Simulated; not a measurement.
# A series of single points on Al₃Cu₂

System: Al₃Cu₂ (5 atoms in the cell).
Method: DFT PBEsol, scalar-relativistic, plane waves, PAW, no spin polarisation.

The 5 runs differ only in the geometry, by a shift of atoms along one path in a fixed cell. The shift s is measured from run 3: Cu4 moves along the Cartesian direction (−0.72, −0.42, 0.55), and Cu5 with it in fixed proportion. The structure derives from a Materials Project entry.

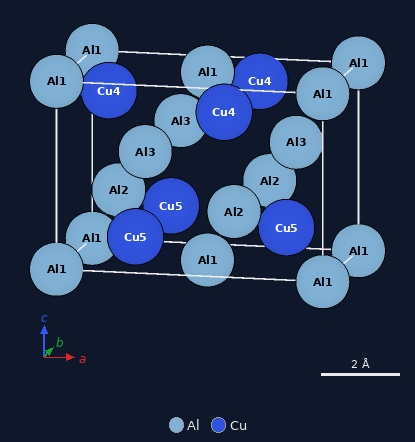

Figure 1. The structure of run 3 (spheres-only view of the cell 2 times as large as that of the calculation, set on its symmetry axes, seen slightly off an axis; atoms are numbered from 1 in the order of the input). An atom can appear more than once, as a periodic image.

**Input of run 3**
```yaml
crystal:
  lattice:
    - [4.0985856014, 0.0, 0.0]
    - [-2.0492928007, 3.5494792504, 0.0]
    - [0.0, 0.0, 4.9821008425]
  atoms:
    - { symbol: Al, position: [0.0, 0.0, 0.0] }
    - { symbol: Al, position: [0.3333333333, 0.6666666667, 0.3515059809] }
    - { symbol: Al, position: [0.6666666667, 0.3333333333, 0.6484940191] }
    - { symbol: Cu, position: [0.2599916962, 0.6299958481, 0.8769901145] }
    - { symbol: Cu, position: [0.5933250295, 0.2966625148, 0.1924101511] }
basis:
  ecutwfc: 420
kpoints:
  mp_grid: { grid: [12, 12, 10] }
hamiltonian:
  xc: pbesol
scf:
  occupations: { method: gaussian, width: 0.15 }
output:
  forces: true
  stress: true
  eigenvalues: true
```

Command:
```bash
dft run input.yaml --threads 1 --pin off --max-ram 2560MiB --backend cpu --events-out ev --progress --plain --runs-dir out
```

Run 2 differs from it as follows:
```diff
-    - { symbol: Cu, position: [0.2599916962, 0.6299958481, 0.8769901145] }
-    - { symbol: Cu, position: [0.5933250295, 0.2966625148, 0.1924101511] }
+    - { symbol: Cu, position: [0.3039966785, 0.6519983392, 0.8561700348] }
+    - { symbol: Cu, position: [0.6373300118, 0.3186650059, 0.1715900714] }
```

**Results, with one run withheld**

| run | shift s of Cu4 (Å) | free energy per atom, from the lowest run given (meV) | pressure (GPa) | force along the path (eV/Å) |
| --- | --- | --- | --- | --- |
| 1 | −0.8125 | 177.79 | 10.18 | 5.697 |
| 2 | −0.1875 | ? | ? | ? |
| 3 | 0.0000 | 0.00 | 4.12 | −3.722 |
| 4 | 0.0625 | 50.92 | 5.88 | −4.420 |
| 5 | 0.1250 | 110.35 | 7.91 | −5.083 |

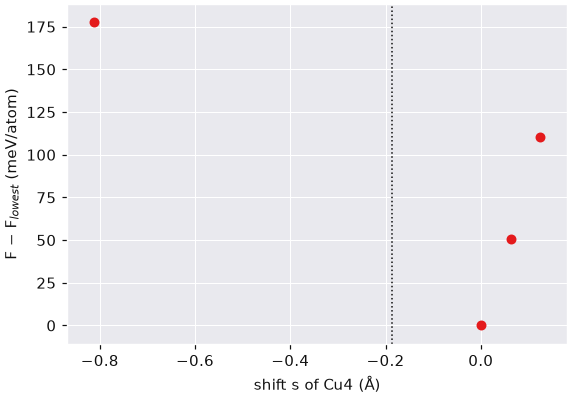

Figure 2. Free energy per atom of the runs given; the dotted line marks run 2.

What should run 2 give?

A quadratic polynomial in the coordinate, fitted to the 4 runs given, misses them by at most 0.22 meV per atom. With x = s + 0.1562, it reads F = −86.154 + 368.83 x + 1174.8 x² (meV per atom). At run 2 it gives −96.55 meV per atom, and the run itself gives −98.52. The slope of the fit gives a force −dF/ds of −1.476 eV/Å along the path (summed over the atoms that move), and the printed forces give −1.512 eV/Å. The fit has its minimum at s = −0.3132 Å. The fit misses that run by 1.97 meV per atom.

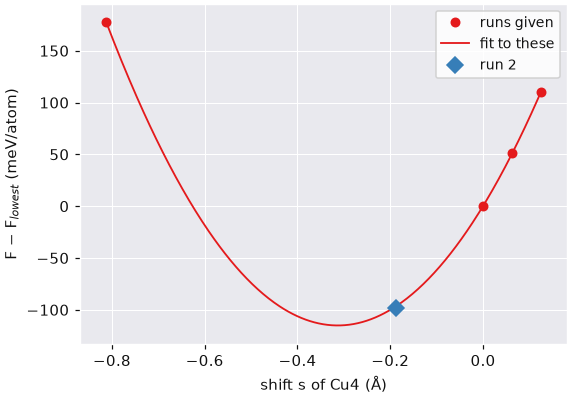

Figure 3. The fit and the withheld run.

**Output, shortened to warnings, some set-up lines, iterations and results (run 2)**
```
Basis set: ecut = 420 eV, 1397 PW (Γ), exchange–correlation on 60×60×72 points (8 copies of the dense FFT grid, shifted against one another)
Symmetry: 2 space group operations
k-points: 398 of 1440 (time reversal used)
Initial density: superposition of atomic densities (neutral atoms: chi_scale 0, normalization atom), corrected by the library's trained network
[...]
SCF iter   1: F=—  HF=-14751.962662 eV  |F-HF|=—  |Δ(HF+E_count)|=         —  Δρ=1.15e-2  dr2=5.91e-2  ethr=1.77e-3  ⟨swp⟩=6.1  Hψ=51090  notcnv=0
SCF iter   2: F=—  HF=-14751.952158 eV  |F-HF|=—  |Δ(HF+E_count)|=   1.05e-2  Δρ=1.54e-3  dr2=2.87e-3  ethr=1.26e-4  ⟨swp⟩=2.0  Hψ=20325  notcnv=0  defer=11
SCF iter   3: F=—  HF=-14751.951311 eV  |F-HF|=—  |Δ(HF+E_count)|=   8.46e-4  Δρ=1.54e-3  dr2=2.49e-3  ethr=6.10e-6  ⟨swp⟩=2.0  Hψ=15237  notcnv=0  defer=11
SCF iter   4: F=—  HF=-14751.950859 eV  |F-HF|=—  |Δ(HF+E_count)|=   4.52e-4  Δρ=6.95e-4  dr2=6.37e-4  ethr=5.29e-6  ⟨swp⟩=1.0  Hψ=11195  notcnv=0  defer=11
SCF iter   5: F=—  HF=-14751.950723 eV  |F-HF|=—  |Δ(HF+E_count)|=   1.37e-4  Δρ=1.96e-4  dr2=5.05e-5  ethr=1.36e-6  ⟨swp⟩=1.9  Hψ=13127  notcnv=0  defer=11
SCF iter   6: F=—  HF=-14751.950712 eV  |F-HF|=—  |Δ(HF+E_count)|=   1.02e-5  Δρ=7.84e-5  dr2=4.48e-6  ethr=1.07e-7  ⟨swp⟩=2.4  Hψ=16842  notcnv=0  defer=11
SCF iter   7: F=—  HF=-14751.950712 eV  |F-HF|=—  |Δ(HF+E_count)|=   5.03e-7  Δρ=6.30e-5  dr2=1.80e-6  ethr=9.53e-9  ⟨swp⟩=2.1  Hψ=18416  notcnv=0  defer=11
SCF iter   8: F=-14751.950712 eV  HF=-14751.950712 eV  |F-HF|=2.19e-8  |Δ(HF+E_count)|=   3.78e-7  Δρ=7.13e-6  dr2=3.81e-8  ethr=2.13e-10  ⟨swp⟩=6.3  Hψ=54022  notcnv=0
SCF 1 converged in 8 iterations: F = -14751.950712 eV  dr2 = 3.81e-8
SCF converged after 8 iterations
Free energy (F): -14751.950712 eV
Harris-Foulkes:  -14751.950712 eV  (|F-HF|=2.19e-8)
Internal energy: -14751.936378 eV  (E = F + TS)
E sigma→0 (E₀):  -14751.943545 eV
Entropy (-TS):   -0.014333 eV (-2.867 meV/atom)
Fermi energy:    11.246091 eV
--- Per-component energies (eV) ---
  E_band       = -932.756158
  E_kinetic    = 672.294963
  E_local      = -11637.462386  (includes V_loc(G=0)·N_el)
  E_nonlocal   = 803.223042
  E_hartree    = 5222.848686
  E_xc         = -299.416929
  E_vxc        = -322.499225  (∫ρ·V_xc dr)
  E_paw        = -4608.284733  (= ΣΔE_a)
  E_vpaw       = -894.015473  (= ΣTr[D̂ρ^β])
  E_aug_tail   = 0.000504  (compensation charges beyond the density's cutoff)
  E_ewald      = -4905.609347
  E_core_change = 0.469821  (= ΣΔE_core)
  E_smearing   = -0.014333  (= −TS)
  E_closure    = 0.000000  (closes the sum)
  Σ components = -14751.950712   (vs F -14751.950712, Δ=0.00e0)
--- Forces (eV/Å), atoms counted from 1 ---
  atom   1  Al    -0.64293889    -0.37120094     0.04638231
  atom   2  Al    -0.19487929    -0.11251361     0.46143988
  atom   3  Al    -0.18951049    -0.10941393     0.43912409
  atom   4  Cu     0.50570362     0.29196812    -0.45760900
  atom   5  Cu     0.52163086     0.30116372    -0.48935339
  max |Σ_I F_I| component: 1.61e-5 eV/Å
--- Stress (GPa, compression-positive) ---
        0.507376      -0.131382       0.240200
       -0.131382       0.659082       0.138680
        0.240200       0.138680       0.815605
  P = ⅓ Tr σ = 0.6607 GPa (6.607 kbar)
```

Time and hardware: 5 timed runs behind this (PBEsol single point; inputs of 5 atoms) needed 26 to 29 s of wall time each (median 27 s), on one thread of AMD EPYC 9R45 (Zen 5). The hosts were shared with other jobs. The program was a development build.
